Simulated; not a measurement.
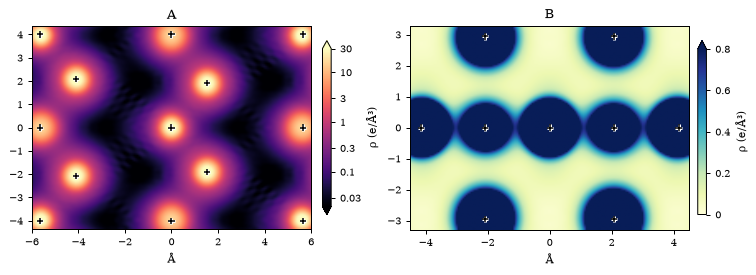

The valence electron density of 2 systems, each on a plane through atoms (crosses mark nuclei in the plane).

All numbers below come from DFT PBEsol, scalar-relativistic, plane waves, PAW.

System 1: ZnCu2SnSe4, the (110) plane of the conventional cell. Space group I-42m; computed without spin polarisation.

```yaml
crystal:
  lattice:
    - [5.66115, 0.00000, 0.00000]
    - [0.00000, 5.66115, 0.00000]
    - [0.00000, 0.00000, 11.30640]
  atoms:
    - { symbol: Zn, position: [0.00000, 0.00000, 0.00000] }
    - { symbol: Zn, position: [0.50000, 0.50000, 0.50000] }
    - { symbol: Cu, position: [0.00000, 0.50000, 0.25000] }
    - { symbol: Cu, position: [0.50000, 0.00000, 0.75000] }
    - { symbol: Cu, position: [0.50000, 0.00000, 0.25000] }
    - { symbol: Cu, position: [0.00000, 0.50000, 0.75000] }
    - { symbol: Sn, position: [0.00000, 0.00000, 0.50000] }
    - { symbol: Sn, position: [0.50000, 0.50000, 0.00000] }
    - { symbol: Se, position: [0.26051, 0.26051, 0.36384] }
    - { symbol: Se, position: [0.76051, 0.76051, 0.86384] }
    - { symbol: Se, position: [0.76051, 0.23949, 0.13616] }
    - { symbol: Se, position: [0.26051, 0.73949, 0.63616] }
    - { symbol: Se, position: [0.23949, 0.23949, 0.86384] }
    - { symbol: Se, position: [0.73949, 0.73949, 0.36384] }
    - { symbol: Se, position: [0.23949, 0.76051, 0.13616] }
    - { symbol: Se, position: [0.73949, 0.26051, 0.63616] }
```

System 2: HfPbO3, the (11̄0) plane of the conventional cell. Space group Pm-3m; a structure from a database of computed crystals, not necessarily the ambient phase; computed pressure about −4 GPa in this cell.

```
Hf Pb O
1.0
     4.15548    0.00000    0.00000
     0.00000    4.15548    0.00000
     0.00000    0.00000    4.15548
Hf Pb O
1 1 3
Direct
  0.50000 0.50000 0.50000
  0.00000 0.00000 0.00000
  0.00000 0.50000 0.50000
  0.50000 0.00000 0.50000
  0.50000 0.50000 0.00000
```

**Which map belongs to which system?**

Panel A is system 1, ZnCu2SnSe4: the plane holds Zn, Sn and Se. Zn–Se (2.46 Å): the density is about 0.46 e/Å³ at the midpoint. Panel B is system 2, HfPbO3: the plane holds Hf, Pb and O. Hf–O (2.08 Å): ρ is about 0.78 e/Å³ halfway.

Wall-clock times: PBEsol single point (5 atoms), 1.1 s on 2 threads of AMD EPYC 9R45 (Zen 5); PBEsol cell relaxation (8 atoms), 6.9 min on 2 threads of Intel Xeon Platinum 8259CL (Skylake/Cascade Lake). Launch command: `dft run input.yaml --threads 2 --pin off --max-ram 5120MiB --backend cpu --events-out ev --progress --plain --runs-dir out`. Each time covers all that its run computed. The hosts were shared with other jobs. The program was a development build.
